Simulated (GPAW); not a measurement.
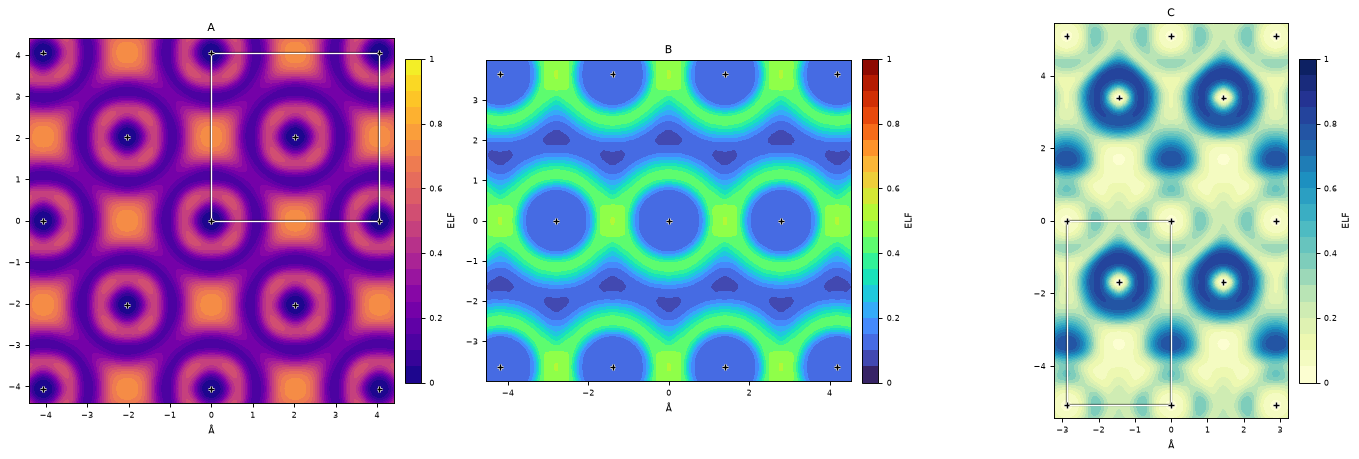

The ELF of 3 systems, each on a plane through atoms (crosses mark nuclei in the plane).

The calculation used Kohn-Sham DFT of a periodic cell, PBEsol, PAW data sets made by gpaw-setup for the functional in GPAW 26.7.0.

System 1: TaN, the (110) plane of the conventional cell. Space group P-6m2; computed pressure about −5 GPa in this cell.

System 2: Ti, the (010) plane of the conventional cell. Space group Fm-3m.

```yaml
crystal:
  lattice:
    - [4.06000, 0.00000, 0.00000]
    - [0.00000, 4.06000, 0.00000]
    - [0.00000, 0.00000, 4.06000]
  atoms:
    - { symbol: Ti, position: [0.00000, 0.00000, 0.00000] }
    - { symbol: Ti, position: [0.50000, 0.50000, 0.00000] }
    - { symbol: Ti, position: [0.50000, 0.00000, 0.50000] }
    - { symbol: Ti, position: [0.00000, 0.50000, 0.50000] }
```

System 3: Ge, the (110) plane of the conventional cell. Space group I4₁/amd; a cell that goes back to a database of computed crystals (as listed there, or changed since), not necessarily the ambient phase.

```cif
data_structure
_symmetry_space_group_name_H-M 'P 1'
_symmetry_Int_Tables_number 1
_cell_length_a 5.1490
_cell_length_b 5.1490
_cell_length_c 2.7948
_cell_angle_alpha 90.000
_cell_angle_beta 90.000
_cell_angle_gamma 90.000
_cell_volume 74.10
loop_
_atom_site_label
_atom_site_type_symbol
_atom_site_fract_x
_atom_site_fract_y
_atom_site_fract_z
_atom_site_occupancy
Ge1 Ge 0.00000 0.00000 0.50000 1
Ge2 Ge 0.50000 0.50000 0.00000 1
Ge3 Ge 0.50000 0.00000 0.25000 1
Ge4 Ge 0.00000 0.50000 0.75000 1
```

Question: Which map belongs to which system?

Answer: Panel A is system 2, Ti: the plane holds Ti. Ti–Ti (2.87 Å): the ELF is about 0.25 at the midpoint (no localised pair shows between them). Panel B is system 3, Ge: the plane holds Ge. Ge–Ge (2.79 Å): the ELF reaches about 0.50 near the midpoint. Panel C is system 1, TaN: the plane holds Ta and N. Ta–N (2.23 Å): the ELF peaks at about 0.80 in the valence shell of N, 0.6 Å from its nucleus, and is about 0.25 at the midpoint (no localised pair shows between them).

Cost: 3 timed runs behind this (PBEsol single point) took 24 to 44 s of wall time each, on one thread of various AMD EPYC and Intel Xeon processors. The hosts were shared with other jobs, which can slow a run.
